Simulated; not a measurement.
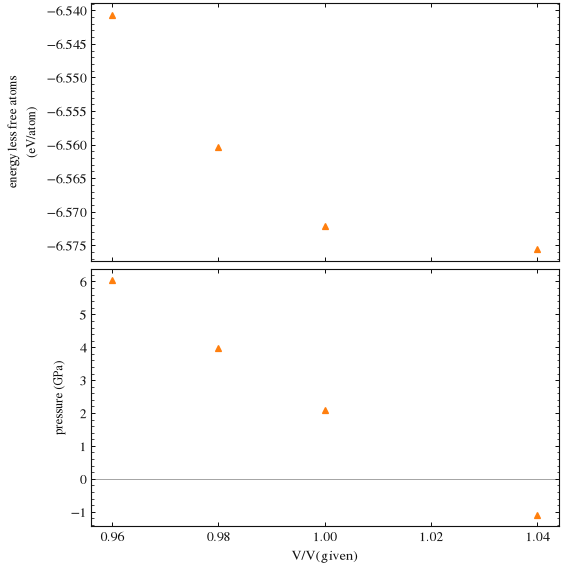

The plot gives the computed energy less free atoms and pressure against V/V(given) for ThSb, space group Fm-3m (No. 225).

Cell as given: a = 4.468 Å, b = 4.468 Å, c = 4.468 Å, α = 60.00°, β = 60.00°, γ = 60.00°; 2 atoms.

How it was computed, with an electronic-structure code: periodic Kohn-Sham DFT of a crystal at fixed atoms, scaled to the stated factor times the given cell; pressure positive in compression, energy less spherical unpolarised free atoms. Level: PBE, no spin-orbit coupling.

method all-electron LAPW; relativity scalar; k mesh 10×10×10; occupations Fermi–Dirac; smearing width 0.03 eV; basis error target 1 (meV/atom); nucleus Gaussian.

V(given) is 31.52 Å³/atom.

The point at V/V(given) 1.02 is left out of the plot. What does the calculation give there?

```tsv
V/V(given)	energy less free atoms (eV/atom)	pressure (GPa)
1.02	-6.5770	0.419
```

Note: no spin-orbit coupling on heavy atoms.

Time and hardware: 5 timed runs behind this (inputs of 2 atoms) took 31 to 46 s of wall time each (median 31 s), on one thread (processor not recorded). The program was a development build.
